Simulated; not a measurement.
# Fermi surface of Ti2Ag in space group I4/mmm

Input file:

```yaml
crystal:
  lattice:
    - [-1.47266412, 1.47266412, 5.91195787]
    - [1.47266412, -1.47266412, 5.91195787]
    - [1.47266412, 1.47266412, -5.91195787]
  atoms:
    - { symbol: Ti, position: [0.32848938, 0.32848938, 0.0] }
    - { symbol: Ti, position: [0.67151062, 0.67151062, 0.0] }
    - { symbol: Ag, position: [0.0, 0.0, 0.0] }
basis:
  ecutwfc: 420
kpoints:
  mp_grid: { grid: [18, 18, 18] }
hamiltonian:
  xc: pbe
scf:
  occupations: { method: gaussian, width: 0.05 }
output:
  forces: true
  eigenvalues: true
  eigenstates:
    nscf_kmesh: { grid: [24, 24, 24] }
    top_band: c6
    de_dk: true
    localisation: true
  stress: true
checkpoint:
  write: ck
  compress: false
  write_wavefunctions: false
  write_every: 100000
```

Command:

```sh
dft run input.yaml --threads 1 --pin off --max-ram 3072MiB --backend cpu --events-out ev --progress --plain --runs-dir out
```

Computed with DFT PBE, scalar-relativistic, plane waves, PAW; levels and slopes on a dense k mesh at the converged density. No spin polarisation. k mesh for the levels: 24×24×24. Unrelaxed database geometry. The cell comes from a database of computed structures, not from a measurement.

## 1. The sheets

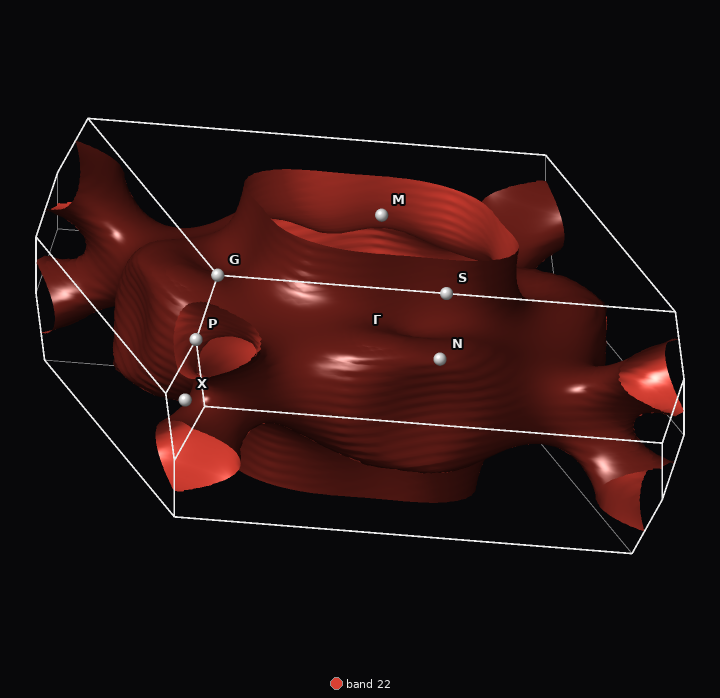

The figure shows the computed Fermi surface of this crystal. One band crosses. The brighter face of a sheet looks towards empty states.

What does each sheet look like, and where are the electron and hole pockets?

Answer. One band crosses the Fermi level; this is a three-dimensional metal.

Band 22: a multiply connected open sheet, with filled and empty regions both running through the repeated zones in all directions (the band is filled at X and N and empty at Γ, M and P).

## 2. Cuts and bands

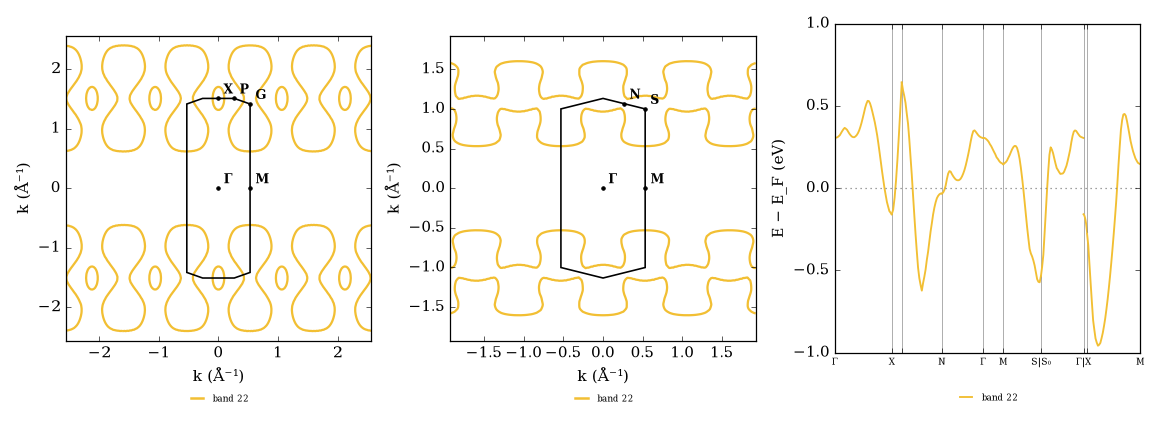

This crystal: cuts through the Fermi surface in the plane through Γ, M and X and the plane through Γ, M and N, and the bands that cross the Fermi level.

Give each band's level at the labelled points, in eV from the Fermi level.

Answer.
```
   band      Γ      M      X      P      N
band 22  +0.30  +0.14  −0.16  +0.64  −0.03
```

Negative values are filled states.

## 3. Nesting

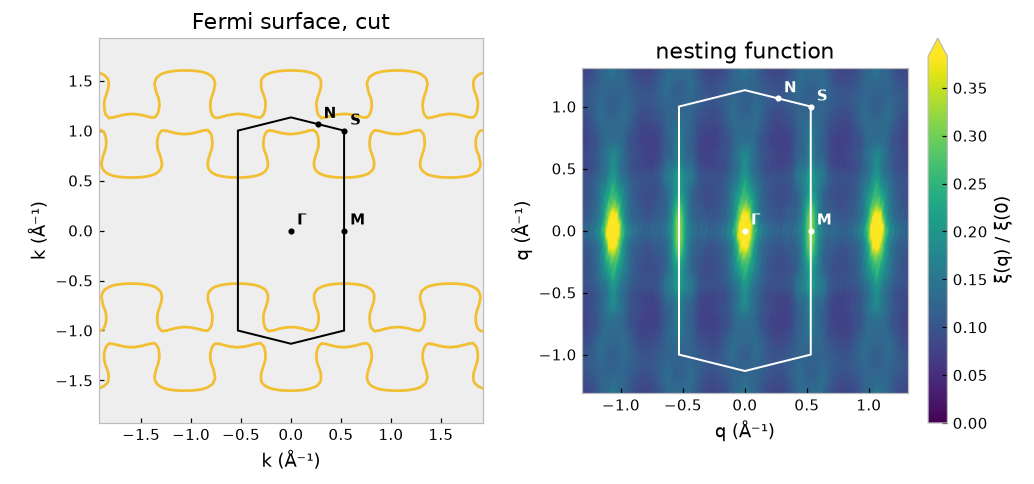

This crystal: a cut of the Fermi surface and the nesting function ξ(q) = Σ δ(ε_k) δ(ε_k+q) over all sheets (each δ a Gaussian as wide as the level changes between mesh points, at least 0.03 eV; heights depend on it), both in the plane through Γ, M and N.

Where is the strongest nesting away from q = 0?

Answer. The highest maximum lies at M, at q = (−0.50, −0.50, 0.50) in units of the primitive reciprocal vectors. It reaches 0.35 of the value at q = 0, against a mean of 0.12. A peak of ξ alone doesn't prove an instability there.

## 4. Weight on the atoms

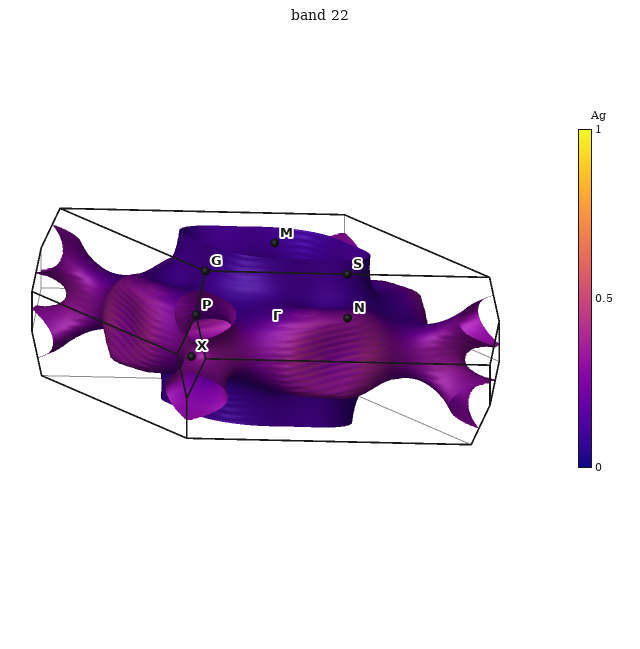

Fermi surface of this crystal, coloured by the weight of the states on Ag (Voronoi cells).

How much Ag character do the sheets have, and what else?

Answer. Band 22: Ti (79 %) and Ag (21 %).

Spin-orbit coupling is left out; with Ag it can split, shift or remove sheets. A magnetic state wasn't tried and may lie lower. The mesh is coarse (steps of 0.13 Å⁻¹). Necks and pockets thinner than about two mesh steps aren't resolved, so separate pockets may in truth be joined.

Cost: 69 s on 1 thread of Arm Neoverse V2, on a shared host, peak memory 0.9 GiB.
